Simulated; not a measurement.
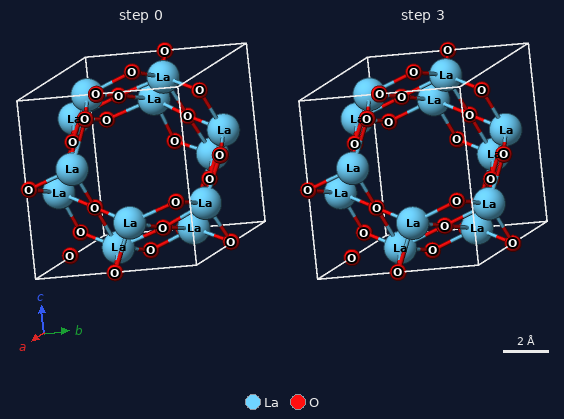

The structure of crystalline La2O3 (set up in P1) before (left) and after (right) a relaxation, at one scale.

A ball-and-stick model of the cell of the calculation, seen slightly off an axis.

Theory: DFT PBE, scalar-relativistic, plane waves, PAW.

Input file:
```yaml
crystal:
  lattice:
    - [-6.3714838384, 4.7e-09, -6.5735157773]
    - [3.1857419233, 5.5178668615, -6.5735157773]
    - [3.1857419152, -5.5178668662, -6.5735157773]
  atoms:
    - { symbol: La, position: [0.7492998429, 0.0863475237, 0.4174143193] }
    - { symbol: La, position: [0.5860457928, 0.90816078, 0.2534065041] }
    - { symbol: La, position: [0.4215443985, 0.7465053358, 0.0856971789] }
    - { symbol: La, position: [0.2535355218, 0.5806817263, 0.9055365658] }
    - { symbol: La, position: [0.0776154836, 0.4304796929, 0.7506833971] }
    - { symbol: La, position: [0.9148203968, 0.2576746728, 0.5755791625] }
    - { symbol: La, position: [0.4161713316, 0.0794724759, 0.7502818629] }
    - { symbol: La, position: [0.2461108549, 0.9137804443, 0.5797302858] }
    - { symbol: La, position: [0.0748321704, 0.7539287824, 0.4169339398] }
    - { symbol: La, position: [0.9226366324, 0.5818638395, 0.2516396439] }
    - { symbol: La, position: [0.7509693047, 0.4185893046, 0.0840101922] }
    - { symbol: La, position: [0.5888201782, 0.2526139828, 0.9133807864] }
    - { symbol: O, position: [0.5020278236, 0.9938251803, 0.495148352] }
    - { symbol: O, position: [0.3358241678, 0.8374032928, 0.334122112] }
    - { symbol: O, position: [0.1651617008, 0.6676214867, 0.1705485943] }
    - { symbol: O, position: [0.0027643508, 0.4954933774, -0.001426466] }
    - { symbol: O, position: [0.8328500666, 0.3345916452, 0.8297526129] }
    - { symbol: O, position: [0.6669348519, 0.167432688, 0.6737300778] }
    - { symbol: O, position: [0.3356201817, 0.8323163999, 0.8301444179] }
    - { symbol: O, position: [0.1656996564, 0.6684283193, 0.6579087252] }
    - { symbol: O, position: [1.0085894579, 0.4998285074, 0.4916083593] }
    - { symbol: O, position: [0.8304059687, 0.3365723882, 0.3332797641] }
    - { symbol: O, position: [0.6766741711, 0.1624981662, 0.1701260399] }
    - { symbol: O, position: [0.49733471, 0.0028285329, 0.0082058039] }
    - { symbol: O, position: [0.3331127743, 0.3295826246, 0.8404093262] }
    - { symbol: O, position: [0.1626577651, 0.1656459584, 0.6769334035] }
    - { symbol: O, position: [-0.0056064038, 0.0160624527, 0.5001304818] }
    - { symbol: O, position: [0.8314287158, 0.840479771, 0.3269728235] }
    - { symbol: O, position: [0.669906455, 0.6715682583, 0.154079664] }
    - { symbol: O, position: [0.4981494648, 0.5032862393, 0.9998567279] }
basis:
  ecutwfc: 420
  xc_grid: 2
kpoints:
  mp_grid: { grid: [2, 2, 2], shift: [0.5, 0.5, 0.5] }
hamiltonian:
  xc: pbe
scf:
  occupations: { method: gaussian, width: 0.02 }
output:
  forces: true
  stress: false
  eigenvalues: true
relax:
  adjacent_minimum: "off"
  f_tol: 0.03
  max_steps: 25
```

Launched with:
```bash
dft run input.yaml --threads 8 --pin off --max-ram 14336MiB --backend cpu --events-out ev --progress --plain --runs-dir out
```

> Summarise the run.

After 2 accepted moves (3 points after the start) the energy has fallen by 20.8 meV per atom. Largest force component: 1.4 eV/Å at the start, 0.027 eV/Å at the end. 1 step only repeated the SCF at the same geometry. The atom that moves furthest is O27 (0.13 Å along [1 −2 0]). Largest moves by element: O 0.13 Å, La 0.11 Å. The cell doesn't change. Some distances before and after: La4–O15 2.609 → 2.472 Å, La4–La5 3.165 → 3.287 Å, La6–O27 2.362 → 2.465 Å, La9–O27 2.571 → 2.468 Å. Bond angles that change, for instance: O16–La5–O21 143.1° → 136.4°, La1–O27–La8 173.3° → 179.8°, La6–O21–La9 174.2° → 179.9°. The space group, which depends on the tolerance, stays P1 (No. 1).

The PBE relaxation behind this (30 atoms in its input) needed 56 s of wall time on 8 threads of Arm Neoverse V1, with a peak memory of 2.3 GiB. The host was shared, and the program was a development build.
